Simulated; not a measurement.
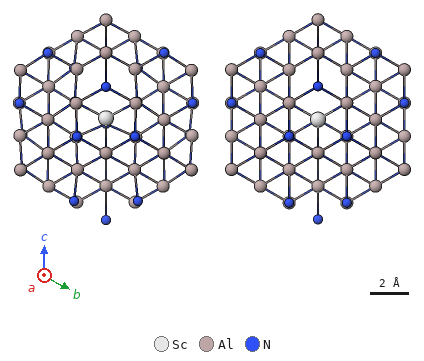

Two geometries of a defect cell of composition ScAl14N16, drawn at one scale. One is the start of a relaxation, the other its converged end. The picture is a ball-and-stick view of the atoms within 5.8 Å of the atom that moves most (axes of the cell of the calculation (origin shifted)), seen along the a axis.

Level of theory: DFT PBE, scalar-relativistic, plane waves, PAW. Set-up: plane-wave cutoff 420 eV; k-point mesh 2 × 2 × 2; occupations gaussian; smearing width 0.02 eV; mesh shifted by (0.5, 0.5, 0.5); collinear spin; atoms relaxed in a fixed cell; force threshold 0.02 eV/Å; at most 60 steps.

> Which one is relaxed?

The left one is the relaxed one. Case: Sc on a Al site beside a Al vacancy, charge +0, atoms relaxed. The largest moves, 0.26 Å, are those of N atoms. Largest moves by element: N 0.26 Å, Al 0.08 Å, Sc 0.08 Å. The cell doesn't change. Among the contacts that change: N–Sc 1.907 → 2.066 Å, N–Sc 1.907 → 2.044 Å, N–Sc 1.907 → 2.024 Å, Al–N 1.907 → 1.843 Å. Bond angles that change, for instance: Al–N–Al 109.5° → 121.7°, Al–N–Al 109.5° → 118.7°, N–Al–N 109.5° → 100.5°. After 4 geometry steps the energy has fallen by 1.636 eV per cell of the calculation. The largest force component goes from 2.9 to 0.0061 eV/Å.

Limits of the set-up: the k-point mesh may be coarse for a cell with partly filled bands; the periodic images lie only 7.6 Å apart, so the values are limited by the cell's size.

Time and hardware: a run of the PBE relaxation behind this (31 atoms in its input) took 1.7 min of wall time on 4 threads of Arm Neoverse N1, with a peak memory of 1 GiB. Command: `dft run input.yaml --threads 4 --pin off --max-ram 8192MiB --backend cpu --events-out ev --progress --plain --runs-dir out`. The host was shared, so the time is rough. The program was a development build.
